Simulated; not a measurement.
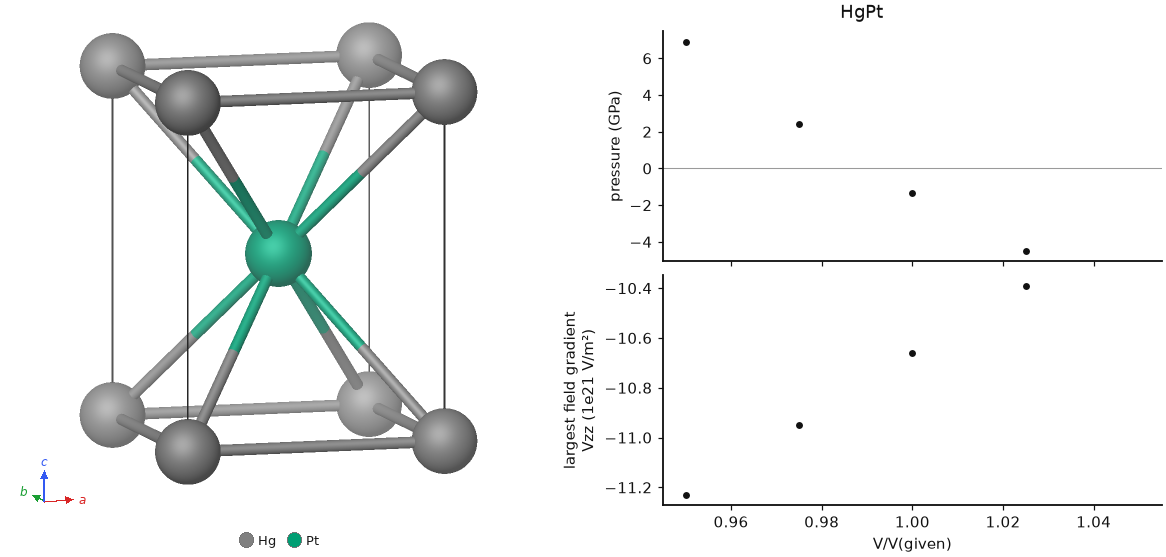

The plot gives the computed pressure and largest field gradient Vzz against V/V(given) for HgPt, space group P4/mmm (No. 123). The conventional cell is drawn beside the plot.

Cell as given: a = 3.024 Å, b = 3.024 Å, c = 3.988 Å, α = 90.00°, β = 90.00°, γ = 90.00°; 2 atoms.

Calculation: periodic Kohn-Sham DFT of a crystal at fixed atoms, scaled to the stated factor times the given cell; pressure positive in compression. Level: PBE, no spin-orbit coupling.

```
       setting            value
        method  frozen-core PAW
    relativity           scalar
        k mesh          12×12×9
   occupations      Fermi–Dirac
smearing width          0.05 eV
   wave cutoff           420 eV
       PAW set           soft_2
```

V(given) is 18.23 Å³/atom.

The point at V/V(given) 1.050 is left out of the plot. What does the calculation give there?

```json
{"V/V(given)": "1.050", "pressure (GPa)": "-7.1", "largest field gradient Vzz (1e21 V/m²)": "-10.130"}
```

Limits of the calculation: field gradient without spin-orbit coupling on heavy atoms; no gap: field gradients move with the k mesh; no spin-orbit coupling on heavy atoms; the atomic fractions, and in a volume scan the shape, are frozen while scaling, which makes layered, chain and framework solids too stiff.

Cost: 5 timed runs behind this (inputs of 2 atoms) needed 3.9 to 12 s of wall time each (median 4.2 s), on one thread of Intel Xeon 6975P-C (Granite Rapids). Launch command: `dft run input.yaml --threads 1 --pin off --max-ram 2048MiB --backend cpu --events-out ev --progress --plain --runs-dir out`. The hosts were shared, so the times are rough. The program was a development build.
